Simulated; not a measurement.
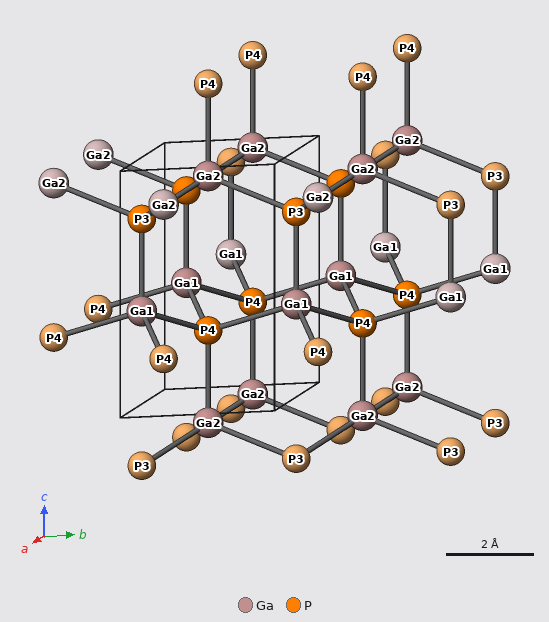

Figure 1. The input geometry of the first run (ball-and-stick view of the cell of the calculation, repeated 2 × 2 × 1, seen slightly off an axis; neighbours outside the cell are drawn fainter; atoms are numbered from 1 in the order of the input). Near neighbours in the crystal (not all of them lie inside the picture): Ga has 4 P at 2.18 to 2.25 Å; P has 4 Ga at 2.18 to 2.25 Å.

## Mending a single-point calculation on GaP

System: GaP (P6₃mc, 4 atoms in the cell).
Method of the first run: DFT, LDA, plane waves, PAW.

The structure derives from a Materials Project entry. Text and figures count atoms from 1; the logs count them from 0 in places.

**Input file, the first run**
```yaml
crystal:
  lattice:
    - [3.6880501292, 0.0, 0.0]
    - [-1.8440250646, 3.1939451023, 0.0]
    - [0.0, 0.0, 5.8262981116]
  atoms:
    - { symbol: Ga, position: [0.6666666667, 0.3333333333, 0.50005449] }
    - { symbol: Ga, position: [0.3333333333, 0.6666666667, 5.449e-05] }
    - { symbol: P, position: [0.6666666667, 0.3333333333, 0.87394551] }
    - { symbol: P, position: [0.3333333333, 0.6666666667, 0.37394551] }
basis:
  ecutwfc: 420
kpoints:
  mp_grid: { grid: [12, 12, 4] }
hamiltonian:
  xc: lda
scf:
  occupations: { method: gaussian, width: 0.05 }
  max_iter: 75
output:
  forces: true
  eigenvalues: true
  stress: true
ENCUT: 400
```

Launched with:
```bash
dft run input.yaml --threads 1 --pin off --max-ram 2560MiB --backend cpu --events-out ev --progress --plain --runs-dir out
```

Hardware: 1 thread of Intel Xeon @ 2.50GHz (Skylake/Cascade Lake), 189 GiB of memory available, shared host.

**Output (the first run)**
```
Error: YAML parse error: error: line 24 column 1: unknown field `ENCUT`, expected one of crystal, accuracy, basis, kpoints, hamiltonian, magnetization, projection, total_charge, correlation, batch, efield, external_charges, scf, relax, neb, saddle, md, ramp, phonons, dielectric, real_time, elastic, magnetic_configurations, gw, evaluate, workflow, output, checkpoint, execution
  --> <input>:24:1
   |
22 |   eigenvalues: true
23 |   stress: true
24 | ENCUT: 400
   | ^ unknown field `ENCUT`, expected one of crystal, accuracy, basis, kpoints, hamiltonian, magnetization, projection, total_charge, correlation, batch, efield, external_charges, scf, relax, neb, saddle, md, ramp, phonons, dielectric, real_time, elastic, magnetic_configurations, gw, evaluate, workflow, output, checkpoint, execution
```

What should be changed in this input?

Answer. This input holds a deliberate fault: a keyword of another program (`ENCUT`). The program refused the input: “YAML parse error: error: line 24 column 1: unknown field `ENCUT`, expected one of crystal, accuracy, basis, kpoints, hamiltonian, magnetization, projection, total_charge, correlation, batch, efield, external_charges, scf, relax, neb, saddle, md, ramp, phonons, dielectric, real_time, elastic, magnetic_configurations, …”

A run of the same system that converges differs from this input as follows (lines with − go, lines with + come):
```diff
-  max_iter: 75
-ENCUT: 400
```

**Output, shortened to warnings, some set-up lines, iterations and results (the second run)**
```
Basis set: ecut = 420 eV, 1363 PW (Γ)
Symmetry: 12 space group operations
k-points: 57 of 576 (time reversal used)
Initial density: superposition of atomic densities (neutral atoms: chi_scale 0, normalization atom), corrected by the library's trained network
[...]
SCF iter   1: F=—  HF=-8866.996292 eV  |F-HF|=—  |Δ(HF+E_count)|=         —  Δρ=6.92e-3  dr2=2.26e-2  ethr=1.77e-3  ⟨swp⟩=6.3  Hψ=6227  notcnv=0
SCF iter   2: F=—  HF=-8866.990103 eV  |F-HF|=—  |Δ(HF+E_count)|=   6.19e-3  Δρ=3.25e-3  dr2=5.50e-3  ethr=6.28e-5  ⟨swp⟩=2.8  Hψ=2733  notcnv=0
SCF iter   3: F=—  HF=-8866.988621 eV  |F-HF|=—  |Δ(HF+E_count)|=   1.48e-3  Δρ=8.12e-4  dr2=2.06e-4  ethr=1.53e-5  ⟨swp⟩=2.1  Hψ=1813  notcnv=0
SCF iter   4: F=—  HF=-8866.988416 eV  |F-HF|=—  |Δ(HF+E_count)|=   2.06e-4  Δρ=2.50e-4  dr2=2.83e-5  ethr=5.72e-7  ⟨swp⟩=2.0  Hψ=2268  notcnv=0
SCF iter   5: F=—  HF=-8866.988408 eV  |F-HF|=—  |Δ(HF+E_count)|=   7.86e-6  Δρ=4.81e-5  dr2=1.66e-6  ethr=7.86e-8  ⟨swp⟩=2.4  Hψ=2311  notcnv=0
SCF iter   6: F=-8866.988408 eV  HF=-8866.988408 eV  |F-HF|=2.22e-8  |Δ(HF+E_count)|=   2.83e-7  Δρ=1.06e-5  dr2=9.98e-8  ethr=2.78e-10  ⟨swp⟩=5.7  Hψ=6447  notcnv=0
SCF 1 converged in 6 iterations: F = -8866.988408 eV  dr2 = 9.98e-8
SCF converged after 6 iterations
Free energy (F): -8866.988408 eV
Harris-Foulkes:  -8866.988408 eV  (|F-HF|=2.22e-8)
Internal energy: -8866.988408 eV  (E = F + TS)
E sigma→0 (E₀):  -8866.988408 eV
Fermi energy:    9.659346 eV
--- Per-component energies (eV) ---
  E_band       = -64.767955
  E_kinetic    = 385.121377
  E_local      = -4194.186234  (includes V_loc(G=0)·N_el)
  E_nonlocal   = 924.492167
  E_hartree    = 1953.198799
  E_xc         = -266.393365
  E_vxc        = -247.101784  (∫ρ·V_xc dr)
  E_paw        = -4903.426809  (= ΣΔE_a)
  E_vpaw       = -839.498739  (= ΣTr[D̂ρ^β])
  E_aug_tail   = -0.000248  (compensation charges beyond the density's cutoff)
  E_ewald      = -2769.485759
  E_core_change = 3.691663  (= ΣΔE_core)
  E_smearing   = -0.000000  (= −TS)
  E_closure    = -0.000000  (closes the sum)
  Σ components = -8866.988408   (vs F -8866.988408, Δ=0.00e0)
--- Forces (eV/Å), atoms counted from 1 ---
  atom   1  Ga     0.00000000     0.00000000    -0.71968349
  atom   2  Ga    -0.00000000    -0.00000000    -0.71968349
  atom   3  P      0.00000000     0.00000000     0.71971288
  atom   4  P     -0.00000000    -0.00000000     0.71971288
  max |Σ_I F_I| component: 5.88e-5 eV/Å
--- Stress (GPa, compression-positive) ---
       11.493226       0.000000       0.000000
       -0.000000      11.493226       0.000000
        0.000000       0.000000      25.940883
  P = ⅓ Tr σ = 16.3091 GPa (163.091 kbar)
```

**The two runs side by side**

```csv
quantity,the first run,the second run
outcome,refused,converged
free energy per atom (eV),–,−2216.7471
gap on the mesh (eV),–,0.91
pressure (GPa),–,16.31
volume per atom (Å³),–,17.16
largest force (eV/Å),–,0.720
SCF iterations,–,6
irreducible k-points,–,57
plane waves at Γ,–,1363
```
